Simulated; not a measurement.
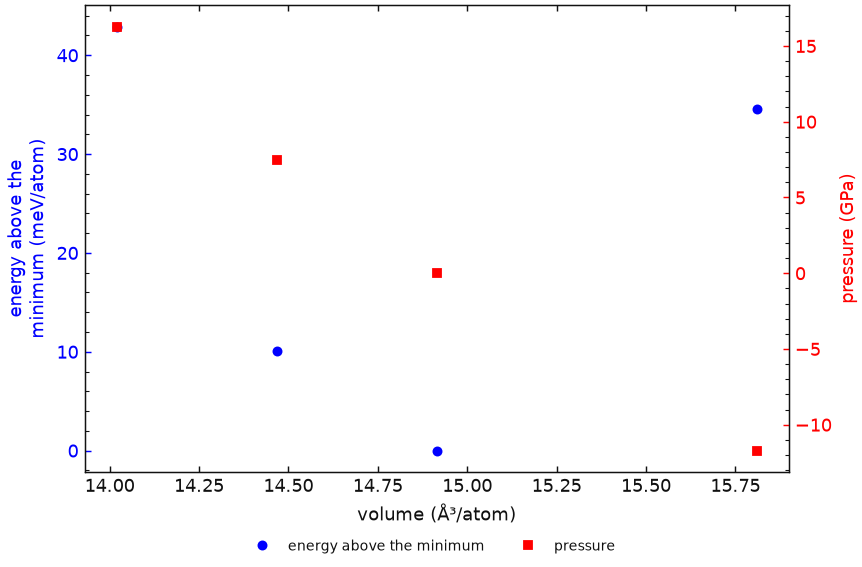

The picture above shows the energy above the minimum and pressure against volume for ZrPRu, space group P-62m (No. 189).

Starting cell:
```cif
data_structure
_symmetry_space_group_name_H-M 'P 1'
_symmetry_Int_Tables_number 1
_cell_length_a 6.4075
_cell_length_b 6.4075
_cell_length_c 3.7752
_cell_angle_alpha 90.000
_cell_angle_beta 90.000
_cell_angle_gamma 120.000
_cell_volume 134.23
loop_
_atom_site_label
_atom_site_type_symbol
_atom_site_fract_x
_atom_site_fract_y
_atom_site_fract_z
_atom_site_occupancy
Zr1 Zr 0.41592 0.41592 0.00000 1
Zr2 Zr 0.58408 0.00000 0.00000 1
Zr3 Zr 0.00000 0.58408 0.00000 1
P1 P 0.66667 0.33333 0.50000 1
P2 P 0.33333 0.66667 0.50000 1
P3 P 0.00000 0.00000 0.00000 1
Ru1 Ru 0.75581 0.75581 0.50000 1
Ru2 Ru 0.24419 0.00000 0.50000 1
Ru3 Ru 0.00000 0.24419 0.50000 1
```

Computed with an electronic-structure code: third-order Birch-Murnaghan fit to density functional energies at scaled volumes of the given relaxed cell, shape and atoms relaxed at each volume (as far as symmetry leaves them free); energies count from the fitted minimum; plane waves with PAW datasets, Γ-centred k mesh. Level: PBEsol, no spin polarisation.

wave cutoff 420 eV; k mesh 6×6×10; occupations Gaussian; smearing width 0.1 eV.

The point at volume 15.362 Å³/atom is left out of the plot. What does the calculation give there?

```csv
volume (Å³/atom),energy above the minimum (meV/atom),pressure (GPa)
15.362,9.1,-6.34
```

Wall times with 9 atoms in the input, where recorded: PBEsol fixed-volume relaxation (4 runs), 55 to 67 s each; PBEsol cell relaxation, 2.4 min. They ran on 2 threads of Arm Neoverse V2. Launch command: `dft run input.yaml --threads 2 --pin off --max-ram 5120MiB --backend cpu --events-out ev --progress --plain --runs-dir out`. Each time covers all that its run computed. The hosts were shared with other jobs. The program was a development build.
